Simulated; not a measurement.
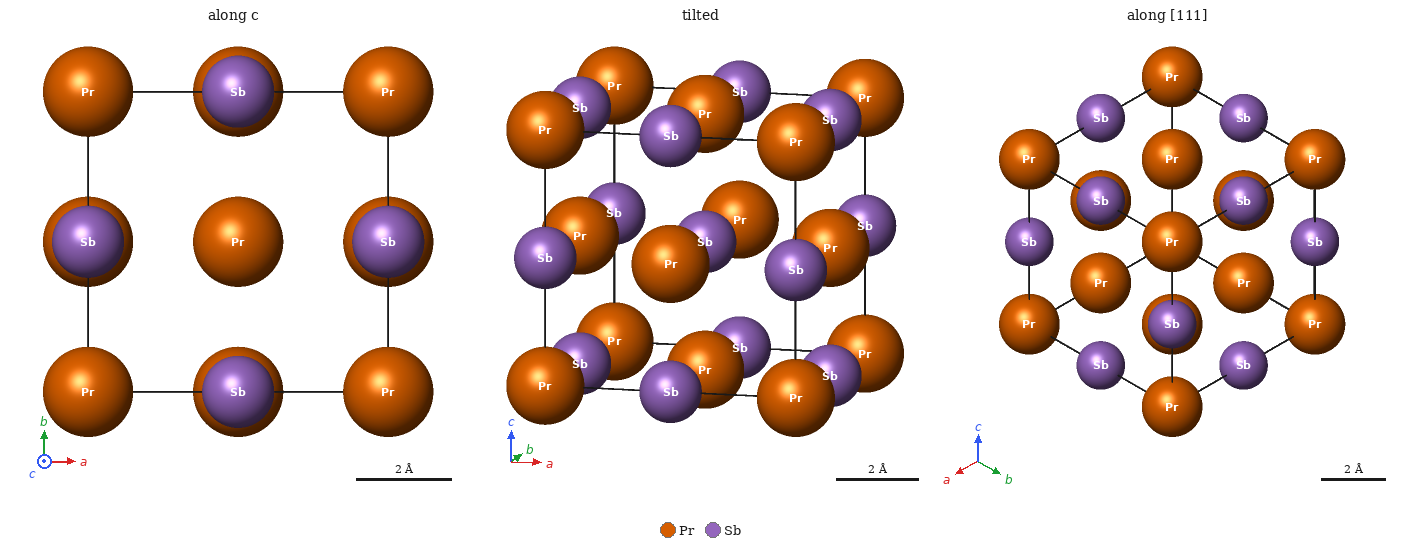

The image is a spheres-only drawing of a crystal, viewed along the c axis, slightly off an axis and along [111]. One conventional unit cell is framed, with atoms on its boundary repeated.

The lattice constants are a = 6.38 Å, b = 6.38 Å, c = 6.38 Å, α = 90.00°, β = 90.00°, γ = 90.00°.

Question: What is the formula unit?

Answer: PrSb. The cell holds 4 Pr, 4 Sb, counting shared atoms by their share.

Question: Which Bravais lattice does it have?

Answer: Face-centred cubic.

Question: Space group?

Answer: Fm-3m (No. 225), with Pr on 4a and Sb on 4b.

Question: Identify the structure type.

Answer: Rock salt (NaCl type).

The structure comes from a structure as deposited in the Crystallography Open Database. Earlier steps of the study may have refined or changed the cell and positions. The program was used for an electronic-structure calculation on it.

At this level of theory the cell isn't at rest (stretched, at -6 GPa), so its distances can differ from those at equilibrium, the more so the softer the solid.

The run behind this (4 atoms in its input) needed 17 s on 2 threads of Arm Neoverse N1, with a peak memory of 0.52 GiB. The command was `dft run input.yaml --threads 2 --pin off --max-ram 5120MiB --backend cpu --events-out ev --progress --plain --runs-dir out`. The host was shared, and the program was a development build.
